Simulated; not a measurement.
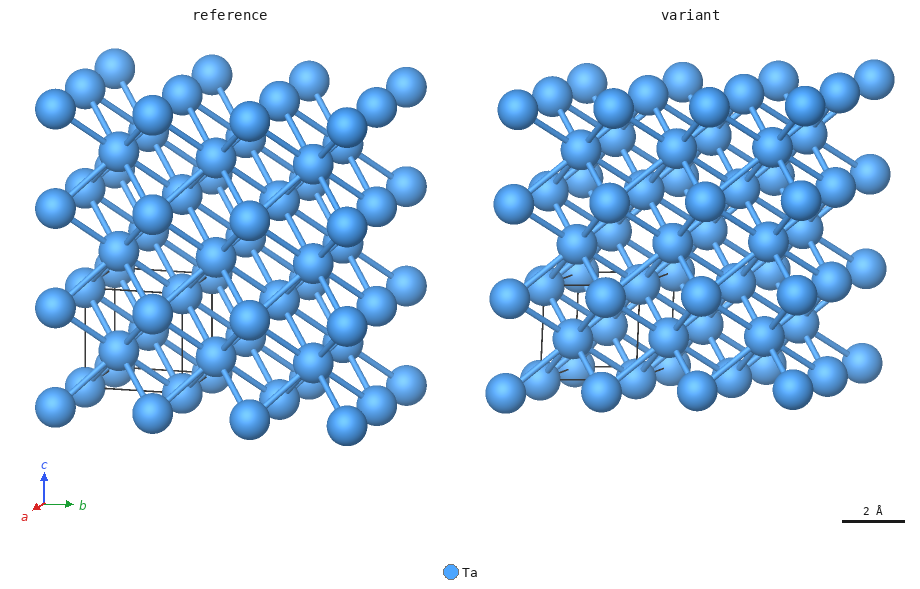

Left: a symmetric starting cell of Ta. Right: the same structure after one change, at the same scale. Style: ball-and-stick. Shown: the conventional cell (2 times the calculation's cell), repeated 2 × 3 × 3 with one cell outlined, slightly off an axis. Lengths and directions refer to the drawn axes.

These are results of an electronic-structure code, DFT PBE, scalar-relativistic, plane waves, PAW, not measurements. Settings: plane-wave cutoff 420 eV; k-point mesh 18 × 18 × 18; occupations gaussian; smearing width 0.1 eV; no spin polarisation.

### What distinguishes the right structure from the left one?

The cell is strained by −15.3 % along [1 1 −1] and +2.7 % across it (volume −10.7 %), the atoms keeping their fractional coordinates. No relaxation follows. The starting cell wasn't computed here and needn't be at equilibrium, so the pressure needn't be due to the change alone.

### What does the change do?

The pressure is 39.1 GPa (not all of it need come from the change, since the unchanged cell can be under pressure at this level too). The principal stresses (compression positive) are 78.3 GPa along [1 1 −1] and 19.5 GPa across it. All forces vanish by symmetry. Some distances before and after: Ta–Ta 2.860 → 2.422 to 2.884 Å. The space group (tolerance 0.01 Å) goes from Im-3m (No. 229) to R-3m (No. 166).

Cost: the PBE single point behind this took 6.8 s on one thread (processor not recorded). Launch command: `dft run input.yaml --threads 1 --pin off --max-ram 1331MiB --backend cpu --events-out ev --progress --plain --runs-dir out`. The program was a development build.
